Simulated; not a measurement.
## Ti₉RuO₂₀: a changed input and its effect

System: Ti₉RuO₂₀ (defect cell, 30 atoms in the cell, total charge +1).
Method of run A: DFT PBE+U, scalar-relativistic, plane waves, PAW, Ueff = 4 eV on Ti d, spin-polarised.

The structure derives from a Materials Project entry. Text and figures count atoms from 1; the logs count them from 0 in places.

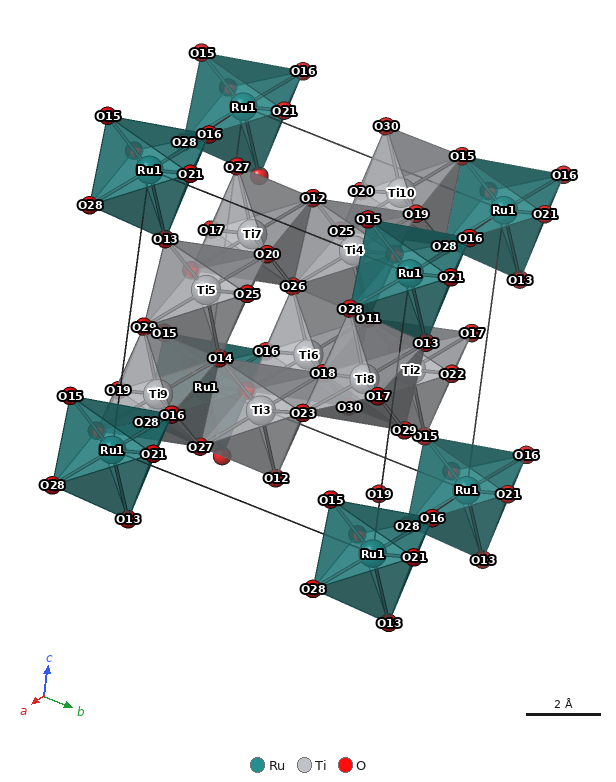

Figure 1. The starting structure (polyhedral view of the cell of the calculation, seen slightly off an axis; polyhedra are completed across the faces of the cell; atoms are numbered from 1 in the order of the input). An atom can appear more than once, as a periodic image.

### Input file, run A
```yaml
crystal:
  lattice:
    - [1.9090004054, 5.7270012161, -4.8875562197]
    - [-5.7270012161, 1.9090004054, 4.8875562197]
    - [5.7270012161, -1.9090004054, 4.8875562197]
  atoms:
    - { symbol: Ru, position: [1.0, 0.0, 0.0], spin: 2.0 }
    - { symbol: Ti, position: [0.2002970175, 0.8013040845, 0.4028186056] }
    - { symbol: Ti, position: [0.6015145211, 0.398992933, 0.1986959155] }
    - { symbol: Ti, position: [0.3984854789, 0.5971813944, 0.7974784119] }
    - { symbol: Ti, position: [0.7997029825, 0.2025215881, 0.601007067] }
    - { symbol: Ti, position: [0.3066203511, 0.4529759592, 0.3515269927] }
    - { symbol: Ti, position: [0.5, 0.25, 0.75] }
    - { symbol: Ti, position: [0.8985510335, 0.8536443919, 0.5470240408] }
    - { symbol: Ti, position: [0.6933796489, 0.0449066416, 0.1463556081] }
    - { symbol: Ti, position: [0.1014489665, 0.6484730073, 0.9550933584] }
    - { symbol: O, position: [0.2975087021, 0.6515903871, 0.5519301955] }
    - { symbol: O, position: [0.5, 0.4543191929, 0.9543191929] }
    - { symbol: O, position: [0.8994617659, 0.0605009558, 0.7522534205] }
    - { symbol: O, position: [0.7024912979, 0.2544214934, 0.354081685] }
    - { symbol: O, position: [0.1005382341, 0.8527916546, 0.1610391899] }
    - { symbol: O, position: [1.0, 0.2005047994, 0.2005047994] }
    - { symbol: O, position: [0.2009404751, 0.0051436809, 0.6086183906] }
    - { symbol: O, position: [0.601179968, 0.6072315574, 0.407956699] }
    - { symbol: O, position: [0.398820032, 0.806776731, 0.0060515894] }
    - { symbol: O, position: [0.7990595249, 0.4076779155, 0.8042032058] }
    - { symbol: O, position: [0.3082475353, 0.2477465795, 0.1472083454] }
    - { symbol: O, position: [0.5, 0.0456808071, 0.5456808071] }
    - { symbol: O, position: [0.9003398084, 0.645918315, 0.3484096129] }
    - { symbol: O, position: [0.6917524647, 0.8389608101, 0.9394990442] }
    - { symbol: O, position: [0.0996601916, 0.4480698045, 0.7455785066] }
    - { symbol: O, position: [0.3965252903, 0.3913816094, 0.5923220845] }
    - { symbol: O, position: [0.6034747097, 0.1957967942, 0.9948563191] }
    - { symbol: O, position: [0.0, 0.7994952006, 0.7994952006] }
    - { symbol: O, position: [0.8007251416, 0.9939484106, 0.3927684426] }
    - { symbol: O, position: [0.1992748584, 0.592043301, 0.193223269] }
  host:
    lattice:
      - [-1.9090004054, 1.9090004054, 4.8875562197]
      - [1.9090004054, -1.9090004054, 4.8875562197]
      - [1.9090004054, 1.9090004054, -4.8875562197]
    atoms:
      - { symbol: Ti, position: [0.0, 0.0, 0.0] }
      - { symbol: Ti, position: [0.75, 0.25, 0.5] }
      - { symbol: O, position: [0.9552981781, 0.4552981781, 0.5] }
      - { symbol: O, position: [0.2052981781, 0.2052981781, 0.0] }
      - { symbol: O, position: [0.5447018219, 0.0447018219, 0.5] }
      - { symbol: O, position: [0.7947018219, 0.7947018219, 0.0] }
total_charge: 1
basis:
  ecutwfc: 420
  xc_grid: 2
kpoints:
  mp_grid: { grid: [2, 2, 2], shift: [0.5, 0.5, 0.5] }
hamiltonian:
  xc: pbe
  hubbard: { sites: [{ species: Ti, l: d, u_eff: 4.0 }] }
scf:
  occupations: { method: gaussian, width: 0.01 }
output:
  forces: true
  stress: false
  eigenvalues: true
  populations: true
  charged_corrections:
    defect_position: [1.0, 0.0, 0.0]
    epsilon: [[42.7313, 0.0, 0.0], [0.0, 42.7313, 0.0], [0.0, 0.0, 23.026]]
  write_density: true
  write_potential: true
  elf: true
  volumetric_format: npy
magnetization:
  spin_polarized: true
relax:
  adjacent_minimum: "off"
  f_tol: 0.025
  max_steps: 45
```

Launched with:
```bash
dft run input.yaml --threads 4 --pin off --max-ram 10240MiB --backend cpu --events-out ev --progress --plain --runs-dir out
```

Hardware: 4 threads of AMD EPYC (Zen 5), 32 GiB of memory available, shared host.

### Output, shortened to warnings, some set-up lines, iterations and results (run A)
```
Basis set: ecut = 420 eV, 6909 PW (Γ), exchange–correlation on 108×108×108 points (8 copies of the dense FFT grid, shifted against one another)
Symmetry: 4 space group operations
k-points: 3 of 8 (time reversal used)
Initial density: superposition of atomic densities (chi_scale 0.1, normalization cell, long waves kept (reshape's long-wave potential 0.07 eV rms))
[...]
SCF iter   1: F=—  HF=-39746.855221 eV  |F-HF|=—  |Δ(HF+E_count)|=         —  Δρ=5.64e-2 (↑5.64e-2 ↓5.38e-2)  dr2=7.74e1  dr2_m=2.10e-1  M=2.500 μB ∫|m|=2.628 μB  β_m=0.30  …
SCF iter   2: F=—  HF=-39738.244623 eV  |F-HF|=—  |Δ(HF+E_count)|=    8.61e0  Δρ=2.84e-2 (↑2.84e-2 ↓2.31e-2)  dr2=7.87e0  dr2_m=4.08e-1  M=3.000 μB ∫|m|=3.060 μB  β_m=1.00  …
SCF iter   3: F=—  HF=-39737.861230 eV  |F-HF|=—  |Δ(HF+E_count)|=   3.83e-1  Δρ=1.66e-2 (↑1.66e-2 ↓1.59e-2)  dr2=3.39e0  dr2_m=9.83e-3  M=3.000 μB ∫|m|=3.082 μB  β_m=1.00  …
SCF iter   4: F=—  HF=-39737.676760 eV  |F-HF|=—  |Δ(HF+E_count)|=   1.84e-1  Δρ=7.92e-3 (↑7.92e-3 ↓7.92e-3)  dr2=8.64e-1  dr2_m=1.76e-3  M=3.000 μB ∫|m|=3.089 μB  β_m=0.30  …
SCF iter   5: F=—  HF=-39737.737565 eV  |F-HF|=—  |Δ(HF+E_count)|=   6.08e-2  Δρ=3.55e-3 (↑3.55e-3 ↓3.28e-3)  dr2=1.21e-1  dr2_m=2.52e-3  M=3.000 μB ∫|m|=3.087 μB  β_m=0.30  …
[... 49 lines ...]
SCF iter   6: F=—  HF=-39738.152098 eV  |F-HF|=—  |Δ(HF+E_count)|=   7.99e-7  Δρ=9.61e-6 (↑8.54e-6 ↓9.61e-6)  dr2=1.12e-6  dr2_m=6.19e-9  M=3.000 μB ∫|m|=3.087 μB  β_m=0.67  …
SCF iter   7: F=—  HF=-39738.152098 eV  |F-HF|=—  |Δ(HF+E_count)|=   3.17e-8  Δρ=3.53e-6 (↑3.53e-6 ↓3.48e-6)  dr2=1.69e-7  dr2_m=4.07e-10  M=3.000 μB ∫|m|=3.087 μB  β_m=0.80  …
SCF iter   8: F=-39738.152098 eV  HF=-39738.152098 eV  |F-HF|=4.81e-9  |Δ(HF+E_count)|=   1.46e-7  Δρ=1.79e-6 (↑1.78e-6 ↓1.79e-6)  dr2=4.67e-8  dr2_m=3.08e-11  M=3.000 μB …
SCF 6 converged in 8 iterations: F = -39738.152098 eV  dr2 = 4.67e-8
relax step   6: F+E_penalty+E_count = -39738.15209781 eV  Δ(F+E_penalty+E_count) = -1.124e-3 eV  max|allowed force component| = 9.609e-3 eV/Å  Δτ_max = 0.0065 Å  (8 SCF …
SCF converged after 8 iterations
Magnetization: 3.0000 μB (123.0000 up, 120.0000 down)
Absolute magnetization: 3.0959 μB (∫|ρ↑−ρ↓|, with the PAW one-centre terms)
Spin contamination: 0.0091 ħ² per cell (⟨S²⟩ above its minimum at these occupations)
Per-site moments (μB) at R_I (Å): [(1.4670376374567577, 0.8047333727413015), (0.018311599340678053, 0.8008588266185586), (0.01831159934067792, 0.8008588266185575), (0.018311599340678046, 0.8008588266185582), (0.018311599340678116, 0.8008588266185576), (0.010917996098745365, 0.7891470717684275), …
Free energy (F): -39738.152098 eV
Harris-Foulkes:  -39738.152098 eV  (|F-HF|=4.81e-9)
Internal energy: -39738.152098 eV  (E = F + TS)
E sigma→0 (E₀):  -39738.152098 eV
Fermi energy:    8.400836 eV
--- Per-component energies (eV) ---
  E_band       = -2463.124737
  E_kinetic    = 6431.789486
  E_local      = -19262.266075  (includes V_loc(G=0)·N_el)
  E_nonlocal   = 1305.947245
  E_hartree    = 7335.054016
  E_xc         = -2540.371046
  E_vxc        = -3215.082759  (∫ρ·V_xc dr)
  E_hubbard    = 28.592082  (on-site DFT+U / exact-exchange correction)
  E_vhub       = 20.196882  (the Hubbard potential's part of the band-sum identity)
  E_paw        = -16012.667583  (= ΣΔE_a)
  E_vpaw       = -2413.867403  (= ΣTr[D̂ρ^β])
  E_aug_tail   = 0.050761  (compensation charges beyond the density's cutoff)
  E_ewald      = -17024.280985
  E_smearing   = -0.000000  (= −TS)
  E_closure    = -0.000000  (closes the sum)
  E_deformation_potential = 16.633995  (in the stress; not in F)
  Σ components = -39738.152098   (vs F -39738.152098, Δ=0.00e0)
--- Forces (eV/Å), atoms counted from 1 ---
[...]
```

The input of run B differs as follows (lines with − go, lines with + come):
```diff
-    - { symbol: Ru, position: [1.0, 0.0, 0.0], spin: 2.0 }
+    - { symbol: Ru, position: [1.0, 0.0, 0.0], spin: 4.0 }
-total_charge: 1
```

Predict how the results change.

The total energies belong to different systems, so their difference says nothing on which is more stable or more accurate. The gap on the mesh goes from 0.85 to 0.19 eV. The net moment of the cell goes from 3.00 to 2.00 μB. A charged cell is computed with a uniform neutralising background, so its energy and pressure depend on the cell and aren't those of a real crystal. The SCF takes 18 iterations over all geometry steps against 47. On the same kind of shared host run B took about 0.44 times as long.

### Output, shortened to warnings, some set-up lines, iterations and results (run B)
```
Basis set: ecut = 420 eV, 6909 PW (Γ), exchange–correlation on 108×108×108 points (8 copies of the dense FFT grid, shifted against one another)
Symmetry: 4 space group operations
k-points: 3 of 8 (time reversal used)
Initial density: superposition of atomic densities (chi_scale 0.1, normalization cell, long waves kept (reshape's long-wave potential 0.07 eV rms))
[...]
SCF iter   1: F=—  HF=-39736.559158 eV  |F-HF|=—  |Δ(HF+E_count)|=         —  Δρ=5.66e-2 (↑5.66e-2 ↓4.83e-2)  dr2=6.50e1  dr2_m=5.20e-1  M=3.100 μB ∫|m|=3.317 μB  β_m=0.30  …
SCF iter   2: F=—  HF=-39729.728505 eV  |F-HF|=—  |Δ(HF+E_count)|=    6.83e0  Δρ=2.89e-2 (↑2.89e-2 ↓2.46e-2)  dr2=1.21e1  dr2_m=3.31e-1  M=2.444 μB ∫|m|=2.757 μB  β_m=0.30  …
SCF iter   3: F=—  HF=-39728.905756 eV  |F-HF|=—  |Δ(HF+E_count)|=   8.23e-1  Δρ=2.10e-2 (↑1.84e-2 ↓2.10e-2)  dr2=3.18e0  dr2_m=3.55e-1  M=2.000 μB ∫|m|=2.322 μB  β_m=0.30  …
SCF iter   4: F=—  HF=-39728.796532 eV  |F-HF|=—  |Δ(HF+E_count)|=   1.09e-1  Δρ=1.01e-2 (↑1.01e-2 ↓8.87e-3)  dr2=4.95e-1  dr2_m=1.96e-1  M=2.000 μB ∫|m|=2.226 μB  β_m=0.30  …
SCF iter   5: F=—  HF=-39728.926532 eV  |F-HF|=—  |Δ(HF+E_count)|=   1.30e-1  Δρ=7.16e-3 (↑7.16e-3 ↓6.51e-3)  dr2=1.19e-1  dr2_m=1.20e-1  M=2.000 μB ∫|m|=2.184 μB  β_m=0.30  …
[... 12 lines ...]
SCF iter   3: F=—  HF=-39729.190550 eV  |F-HF|=—  |Δ(HF+E_count)|=   3.83e-6  Δρ=9.31e-6 (↑7.95e-6 ↓9.31e-6)  dr2=1.23e-6  dr2_m=1.11e-8  M=2.000 μB ∫|m|=2.110 μB  β_m=0.58  …
SCF iter   4: F=-39729.190551 eV  HF=-39729.190551 eV  |F-HF|=2.91e-8  |Δ(HF+E_count)|=   4.23e-7  Δρ=2.78e-6 (↑2.47e-6 ↓2.78e-6)  dr2=5.23e-8  dr2_m=7.26e-9  M=2.000 μB …
SCF iter   5: F=-39729.190551 eV  HF=-39729.190551 eV  |F-HF|=1.34e-8  |Δ(HF+E_count)|=   4.41e-8  Δρ=1.41e-6 (↑1.41e-6 ↓1.27e-6)  dr2=2.78e-8  dr2_m=7.96e-10  M=2.000 μB …
SCF 2 converged in 5 iterations: F = -39729.190551 eV  dr2 = 2.78e-8
relax step   2: F+E_penalty+E_count = -39729.19055084 eV  Δ(F+E_penalty+E_count) = -1.540e-6 eV  max|allowed force component| = 1.482e-2 eV/Å  Δτ_max = 0.0000 Å  (5 SCF …
SCF converged after 5 iterations
Magnetization: 2.0000 μB (123.0000 up, 121.0000 down)
Absolute magnetization: 2.1277 μB (∫|ρ↑−ρ↓|, with the PAW one-centre terms)
Spin contamination: 0.0102 ħ² per cell (⟨S²⟩ above its minimum at these occupations)
Per-site moments (μB) at R_I (Å): [(1.0808573588785957, 0.8084822454944142), (0.006188877531134422, 0.7926818295456542), (0.00618887753113433, 0.7926818295456551), (0.006188877531134198, 0.7926818295456546), (0.006188877531134243, 0.7926818295456552), (0.008000713812192585, 0.7911810958749527), …
Free energy (F): -39729.190551 eV
Harris-Foulkes:  -39729.190551 eV  (|F-HF|=1.34e-8)
Internal energy: -39729.190551 eV  (E = F + TS)
E sigma→0 (E₀):  -39729.190551 eV
Fermi energy:    9.180695 eV
--- Per-component energies (eV) ---
  E_band       = -2429.877281
  E_kinetic    = 6455.267862
  E_local      = -19283.441267  (includes V_loc(G=0)·N_el)
  E_nonlocal   = 1312.831269
  E_hartree    = 7357.211721
  E_xc         = -2550.608416
  E_vxc        = -3228.578043  (∫ρ·V_xc dr)
  E_hubbard    = 29.017717  (on-site DFT+U / exact-exchange correction)
  E_vhub       = 20.398203  (the Hubbard potential's part of the band-sum identity)
  E_paw        = -16017.857245  (= ΣΔE_a)
  E_vpaw       = -2420.826774  (= ΣTr[D̂ρ^β])
  E_aug_tail   = 0.051010  (compensation charges beyond the density's cutoff)
  E_ewald      = -17031.663201
  E_smearing   = -0.000000  (= −TS)
  E_closure    = -0.000000  (closes the sum)
  Σ components = -39729.190551   (vs F -39729.190551, Δ=0.00e0)
--- Forces (eV/Å), atoms counted from 1 ---
  atom   1  Ru     0.00000000     0.00000000     0.00000000
[...]
```

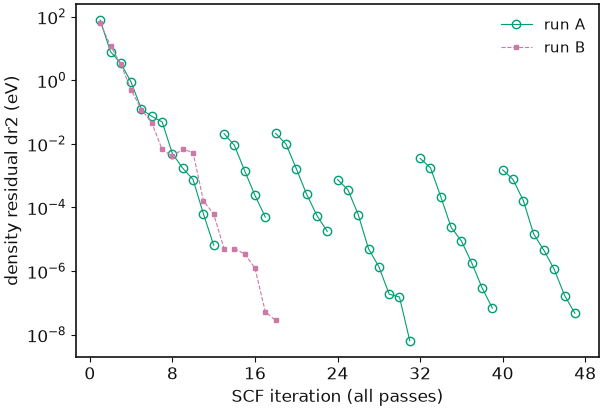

Figure 2. Convergence of the two runs: density residual dr2 against the SCF iteration. A break in a curve parts two SCF passes. Run A takes 47 iterations in all, and run B takes 18.

### The two runs side by side

```csv
quantity,run A,run B
outcome,converged,converged
free energy per atom (eV),−1324.6051,−1324.3064
gap on the mesh (eV),0.85,0.19
net moment of the cell (μB),3.00,2.00
absolute moment of the cell (μB),3.10,2.13
largest force (eV/Å),0.015,0.016
SCF iterations,47,18
irreducible k-points,3,3
wall time (shared host),32 s,14 s
```

For both runs: The electronic state found may not be the lowest one. For run A: The cell is charged and computed with a neutralising background, so its energy and pressure depend on the cell and aren't those of a real crystal. For run B: The mesh needn't hold the band edges, so the true gap of this method can differ. The k-point mesh may be coarse for a cell of this size, so the results may not be converged.
